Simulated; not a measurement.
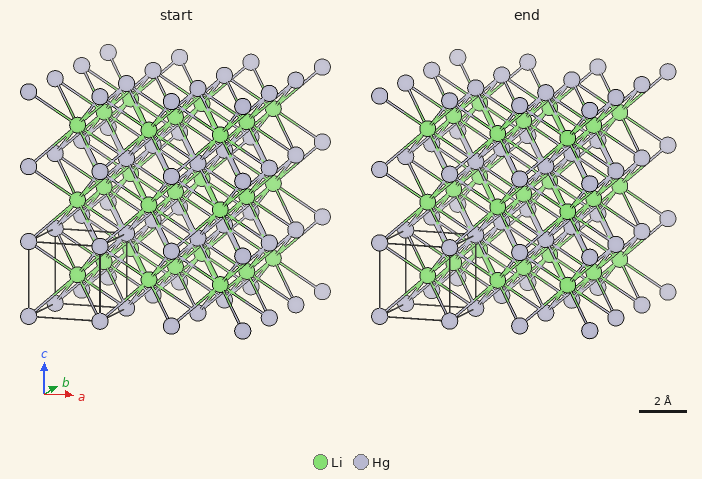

The structure of crystalline LiHg (set up in Pm-3m) before (left) and after (right) a relaxation, at one scale.

A ball-and-stick model of the cell of the calculation, repeated 3 × 3 × 3 with one cell outlined, seen slightly off an axis.

Level of theory: DFT PBE+D3(BJ), scalar-relativistic, plane waves, PAW.

Input file:
```yaml
crystal:
  lattice:
    - [3.301332, 0.0, 0.0]
    - [0.0, 3.301332, 0.0]
    - [0.0, 0.0, 3.301332]
  atoms:
    - { symbol: Li, position: [0.5, 0.5, 0.5] }
    - { symbol: Hg, position: [0.0, 0.0, 0.0] }
basis:
  ecutwfc: 420
kpoints:
  mp_grid: { grid: [16, 16, 16] }
hamiltonian:
  xc: pbe
  dispersion: d3bj
scf:
  occupations: { method: gaussian, width: 0.1 }
output:
  forces: true
  stress: true
  eigenvalues: true
relax:
  adjacent_minimum: "off"
  f_tol: 0.01
  max_steps: 80
  cell: { stress_tol: 0.05 }
```

Run as
```bash
dft run input.yaml --threads 1 --pin off --max-ram 2048MiB --backend cpu --events-out ev --progress --plain --runs-dir out
```

### Describe what moved and what it gained.

No atom moves by more than 0.005 Å relative to the cell. Cell: a = b = c 3.301 → 3.240 Å (−1.9 %). Volume −5.5 %. Some distances before and after: Li1–Hg2 2.859 → 2.806 Å. The space group stays Pm-3m (No. 221). After 3 accepted moves (4 points after the start) the energy has fallen by 13.2 meV per cell of the calculation. All forces vanish by symmetry, so only the cell relaxes. The pressure goes from −2.02 to 0.00 GPa. At 1 point the geometry stayed and the basis and grid were re-selected for the new cell (energy shift of 0.5 meV per cell of the calculation at most each time). The run took 24 s on 1 thread of Arm Neoverse V1 (shared host), peak memory 0.37 GiB.
